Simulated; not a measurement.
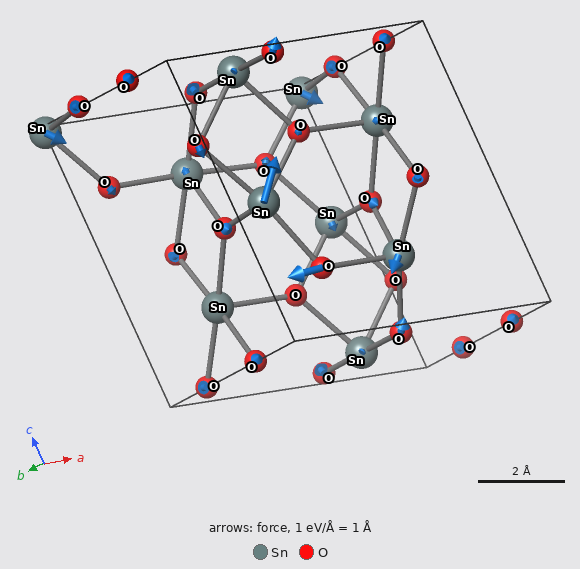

Starting geometry of a defect cell of composition Sn8O15 (cell charge +2) with the computed forces as blue arrows. The picture is a ball-and-stick view of the cell of the calculation, seen from a free direction.

Method: DFT PBE, scalar-relativistic, plane waves, PAW.

Input
```yaml
crystal:
  lattice:
    - [-4.8271903401, 4.8271903401, 0.0]
    - [-4.8271903401, -4.8271903401, 0.0]
    - [4.8271903401, 0.0, 6.4763045079]
  atoms:
    - { symbol: Sn, position: [0.5927377076, 0.1256066415, 0.2518132011], spin: 0.667 }
    - { symbol: Sn, position: [0.8788440321, 0.3751736121, 0.75016647] }
    - { symbol: Sn, position: [0.1275415151, 0.6248971821, 0.2496259895] }
    - { symbol: Sn, position: [0.3783152133, 0.8746405316, 0.7490833993] }
    - { symbol: Sn, position: [-0.0040341376, 0.9896320559, -0.0228831354], spin: 0.667 }
    - { symbol: Sn, position: [0.2644945261, 0.2590473011, 0.5179966675], spin: 0.667 }
    - { symbol: Sn, position: [0.5081608207, 0.5030692053, 0.0059621571] }
    - { symbol: Sn, position: [0.7518167767, 0.7467410346, 0.4933020017] }
    - { symbol: O, position: [0.1874988055, 0.3796312568, 0.7593561834] }
    - { symbol: O, position: [0.4322498696, 0.6247527379, 0.2496273644] }
    - { symbol: O, position: [0.6777887559, 0.8699190948, 0.7399148966] }
    - { symbol: O, position: [0.2919053765, 0.125020858, 0.249634626] }
    - { symbol: O, position: [0.5763597626, 0.3778672961, 0.7552899884] }
    - { symbol: O, position: [0.8229398651, 0.6250785852, 0.2496313329] }
    - { symbol: O, position: [0.0707051616, 0.8722059187, 0.7439573362] }
    - { symbol: O, position: [0.5111903148, 0.1934088384, 0.0050977669] }
    - { symbol: O, position: [0.755730056, 0.4379454349, 0.4941685294] }
    - { symbol: O, position: [-0.0040603901, 0.6972473083, 0.001169271] }
    - { symbol: O, position: [0.2444081925, 0.9457018828, 0.4980815301] }
    - { symbol: O, position: [0.5108659906, 0.8118457874, 0.0050693171] }
    - { symbol: O, position: [0.7554391347, 0.0564022302, 0.4941892927] }
    - { symbol: O, position: [-0.0042871025, 0.3041175509, 0.0011637265] }
    - { symbol: O, position: [0.2442002567, 0.5525845137, 0.4980925696] }
  host:
    lattice:
      - [4.8271903401, 0.0, 0.0]
      - [0.0, 4.8271903401, 0.0]
      - [0.0, 0.0, 3.238152254]
    atoms:
      - { symbol: Sn, position: [0.5, 0.5, 0.5] }
      - { symbol: Sn, position: [0.0, 0.0, 0.0] }
      - { symbol: O, position: [0.1934234765, 0.8065765235, 0.5] }
      - { symbol: O, position: [0.8065765235, 0.1934234765, 0.5] }
      - { symbol: O, position: [0.3065765235, 0.3065765235, 0.0] }
      - { symbol: O, position: [0.6934234765, 0.6934234765, 0.0] }
total_charge: 2
basis:
  ecutwfc: 420
  xc_grid: 2
kpoints:
  mp_grid: { grid: [3, 3, 3], shift: [0.0, 0.0, 0.0] }
hamiltonian:
  xc: pbe
scf:
  occupations: { method: gaussian, width: 0.02 }
  lower_state_search: "off"
output:
  forces: true
  stress: false
  eigenvalues: true
  populations: true
  charged_corrections:
    defect_position: [0.93157652, 0.125, 0.25]
    epsilon: [[14.0244, 0.0, 0.0], [0.0, 14.0244, 0.0], [0.0, 0.0, 10.8933]]
  write_density: true
  write_potential: true
  elf: true
  volumetric_format: npy
magnetization:
  spin_polarized: true
relax:
  adjacent_minimum: "off"
  f_tol: 0.03
  max_steps: 40
```

Command:
```bash
dft run input.yaml --threads 8 --pin off --max-ram 16384MiB --backend cpu --events-out ev --progress --plain --runs-dir out
```

Is this structure relaxed? If not, where do the atoms go?

Answer. It isn't relaxed: the largest force vector, on Sn6, is 1.20 eV/Å. The final displacements follow the starting forces only in part (cosine between the two patterns 0.72). The atom that moves furthest is O12 (0.11 Å along −a). By element the largest moves are O 0.11 Å, Sn 0.09 Å. The cell stays as it was. Some distances before and after: Sn5–O12 2.074 → 2.039 Å, Sn6–O9 2.065 → 2.032 Å, Sn6–O13 2.025 → 1.994 Å, Sn1–O16 2.083 → 2.057 Å. Bond angles that change, for instance: Sn5–O12–Sn6 115.9° → 125.1°, O9–Sn6–O12 171.6° → 164.5°, O11–Sn5–O12 170.1° → 164.5°. After 3 geometry steps the energy has fallen by 0.163 eV per cell of the calculation. Largest force component: 1 eV/Å at the start, 0.0025 eV/Å at the end. The program noted that the starting moments weren't kept.

Limits of the set-up: the periodic images lie only 6.8 Å apart, so the values are limited by the cell's size; the cell is charged, on a uniform background, and energies carry no finite-size correction.

Time and hardware: the PBE relaxation behind this (23 atoms in its input) took 2.3 min on 8 threads of Arm Neoverse V1, with a peak memory of 2.1 GiB. The machine was shared, so the time is rough. The program was a development build.
